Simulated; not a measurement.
```
Rb Bi
1.0
     9.80049    0.00000    0.00000
     0.00000   10.16538    0.00000
    -2.56208    0.00000    9.51198
Rb Bi
12 8
Direct
  0.21090 0.44849 0.48435
  0.71090 0.94849 0.48435
  0.28910 0.05151 0.51565
  0.78910 0.55151 0.51565
  0.28910 0.94849 0.01565
  0.78910 0.44849 0.01565
  0.21090 0.55151 0.98435
  0.71090 0.05151 0.98435
  0.00000 0.84218 0.25000
  0.50000 0.34218 0.25000
  0.00000 0.15782 0.75000
  0.50000 0.65782 0.75000
  0.09832 0.21667 0.15714
  0.59832 0.71667 0.15714
  0.40168 0.28333 0.84286
  0.90168 0.78333 0.84286
  0.40168 0.71667 0.34286
  0.90168 0.21667 0.34286
  0.09832 0.78333 0.65714
  0.59832 0.28333 0.65714
```

Space group C2/c; spin-polarised. Spin-orbit coupling, left out here, splits and shifts the levels of such heavy elements, by tenths of an eV up to several eV. The cell comes from a database of computed structures, not from a measurement.

These are results of DFT PBE, scalar-relativistic, plane waves, PAW, not measurements.

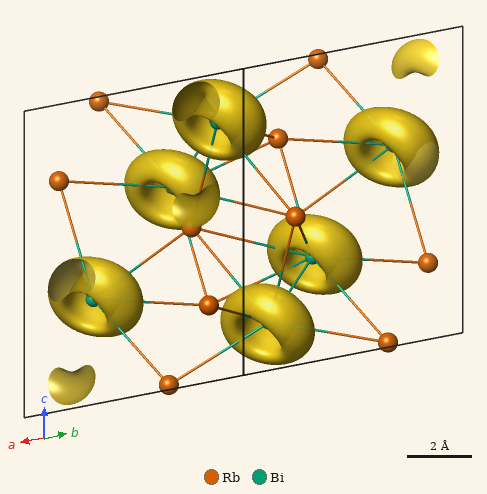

Rb3Bi2. Density of the Kohn–Sham states from −0.25 to +0.25 eV about the Fermi level (the states at the Fermi level), scaled to one electron a cell: yellow surface at 0.008 1/Å³, in the conventional cell seen along [110].

The plotted fields are those of the smooth pseudo-waves, so they aren't physical inside the PAW spheres.

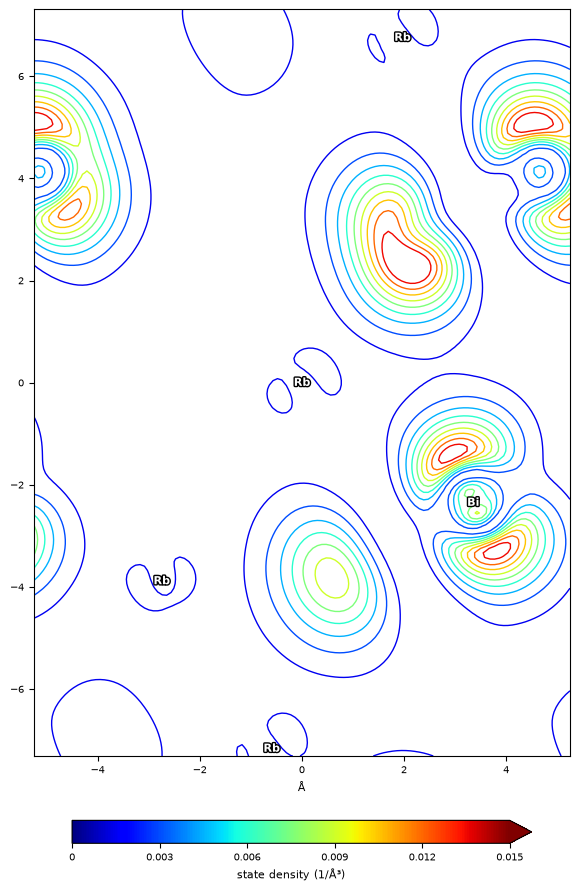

Also shown: a map on the (011) plane of the conventional cell.

Which atoms and orbitals make up these states?

Answer. Projected on a minimal set of atomic orbitals (Löwdin), they are Bi 6p (95 %).
- In space (atomic cells sized by Bader volumes) the density divides as Bi about 85 % and Rb about 15 %.
- It nearly vanishes midway along the shortest Bi–Bi contact.

Timing: of two timed runs behind this (inputs of 10 atoms), the shorter took 1.9 min of wall time and the longer 6.1 min, on 2 threads of Arm Neoverse V1. Launch command: `dft run input.yaml --threads 2 --pin off --max-ram 4096MiB --backend cpu --events-out ev --progress --plain --runs-dir out`. The hosts were shared with other jobs. The program was a development build.
